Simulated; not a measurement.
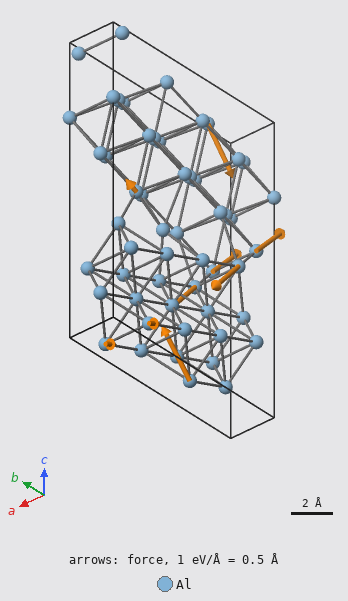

Starting geometry of an interface cell of composition Al with the computed forces as orange arrows. The picture is a ball-and-stick view of the cell of the calculation, seen from a free direction.

Case: symmetric tilt boundary Sigma 9 (4 1 1), mirror on a plane, shift [0.5, 0.5].

Method: DFT PBE, scalar-relativistic, plane waves, PAW.

Input
```yaml
crystal:
  lattice:
    - [2.8577415358, 0.0, 0.0]
    - [0.0, 12.124370513, 0.0]
    - [0.0, 0.0, 17.4464492147]
  atoms:
    - { symbol: Al, position: [1.0, 0.9444444444, 0.9820510681] }
    - { symbol: Al, position: [1.0, 0.5555555556, 0.1092005027] }
    - { symbol: Al, position: [1.0, 0.1111111111, 0.2184010053] }
    - { symbol: Al, position: [1.0, 0.6666666667, 0.327601508] }
    - { symbol: Al, position: [1.0, 0.2222222222, 0.4368020106] }
    - { symbol: Al, position: [1.0, 0.7777777778, 0.0546002513] }
    - { symbol: Al, position: [1.0, 0.3333333333, 0.163800754] }
    - { symbol: Al, position: [1.0, 0.8888888889, 0.2730012566] }
    - { symbol: Al, position: [1.0, 0.4444444444, 0.3822017593] }
    - { symbol: Al, position: [0.5, 0.3888888889, 0.0273001257] }
    - { symbol: Al, position: [0.5, 0.9444444444, 0.1365006283] }
    - { symbol: Al, position: [0.5, 0.5, 0.245701131] }
    - { symbol: Al, position: [0.5, 0.0555555556, 0.3549016336] }
    - { symbol: Al, position: [0.5, 0.5555555556, 0.4820510681] }
    - { symbol: Al, position: [0.5, 0.1666666667, 0.081900377] }
    - { symbol: Al, position: [0.5, 0.7222222222, 0.1911008797] }
    - { symbol: Al, position: [0.5, 0.2777777778, 0.3003013823] }
    - { symbol: Al, position: [0.5, 0.8333333333, 0.409501885] }
    - { symbol: Al, position: [0.5, 0.0555555556, 0.8822017593] }
    - { symbol: Al, position: [0.5, 0.6111111111, 0.7730012566] }
    - { symbol: Al, position: [0.5, 0.1666666667, 0.663800754] }
    - { symbol: Al, position: [0.5, 0.7222222222, 0.5546002513] }
    - { symbol: Al, position: [0.5, 0.2777777778, 0.9368020106] }
    - { symbol: Al, position: [0.5, 0.8333333333, 0.827601508] }
    - { symbol: Al, position: [0.5, 0.3888888889, 0.7184010053] }
    - { symbol: Al, position: [0.5, 0.9444444444, 0.6092005027] }
    - { symbol: Al, position: [1.0, 0.4444444444, 0.8549016336] }
    - { symbol: Al, position: [1.0, 1.0, 0.745701131] }
    - { symbol: Al, position: [1.0, 0.5555555556, 0.6365006283] }
    - { symbol: Al, position: [1.0, 0.1111111111, 0.5273001257] }
    - { symbol: Al, position: [1.0, 0.6666666667, 0.909501885] }
    - { symbol: Al, position: [1.0, 0.2222222222, 0.8003013823] }
    - { symbol: Al, position: [1.0, 0.7777777778, 0.6911008797] }
    - { symbol: Al, position: [1.0, 0.3333333333, 0.581900377] }
basis:
  ecutwfc: 420
kpoints:
  mp_grid: { grid: [12, 4, 2] }
hamiltonian:
  xc: pbe
scf:
  occupations: { method: gaussian, width: 0.1 }
output:
  forces: true
  stress: true
  eigenvalues: true
  populations: true
  write_density: true
  write_potential: true
  elf: true
  volumetric_format: npy
relax:
  adjacent_minimum: "off"
  f_tol: 0.02
  max_steps: 60
  cell: { fix: [a, b, alpha, beta, gamma], stress_tol: 0.1 }
```

Run as
```bash
dft run input.yaml --threads 4 --pin off --max-ram 11264MiB --backend cpu --events-out ev --progress --plain --runs-dir out
```

> What follows when this structure is relaxed?

It isn't relaxed: the largest force vector, on Al atoms, is 6.21 eV/Å. The final displacements have little in common with the starting forces (cosine between the two patterns 0.13). After 13 accepted moves (15 points after the start) the energy has fallen by 4.619 eV per cell of the calculation. The largest force component goes from 4.6 to 0.014 eV/Å. Pressure: 1.39 GPa at the start and 0.36 GPa at the end. The line search rejected the trial step at point 11 of the run, counted from 0. At 1 point the geometry stayed and the basis and grid were re-selected for the new cell (energy shift of 6.6 meV per cell of the calculation at most each time). The largest moves relative to the cell, 1.58 Å, are those of Al1 and Al14. Al1 goes roughly along [0 3 1]. The drawn cell changes as follows: a unchanged at 2.858 Å, b unchanged at 12.124 Å, c 17.446 → 16.619 Å (−4.7 %); the volume changes by −4.7 %. Near-neighbour distances that change, for instance: Al1–Al23 4.359 → 2.790 Å, Al10–Al31 4.196 → 2.919 Å, Al18–Al26 3.735 → 2.754 Å, Al10–Al23 2.075 → 2.890 Å. New near contacts form: Al10–Al31 (4.20 → 2.92 Å), Al18–Al30 (4.20 → 2.92 Å). Bond angles that change, for instance: Al6–Al1–Al19 141.9° → 70.5°, Al1–Al6–Al31 86.0° → 151.6°, Al2–Al6–Al31 81.5° → 56.4°.

Run time: the PBE cell relaxation behind this (34 atoms in its input) took 48 min on 4 threads of AMD EPYC (Zen 3), with a peak memory of 2.5 GiB. The host was shared with other jobs. The program was a development build.
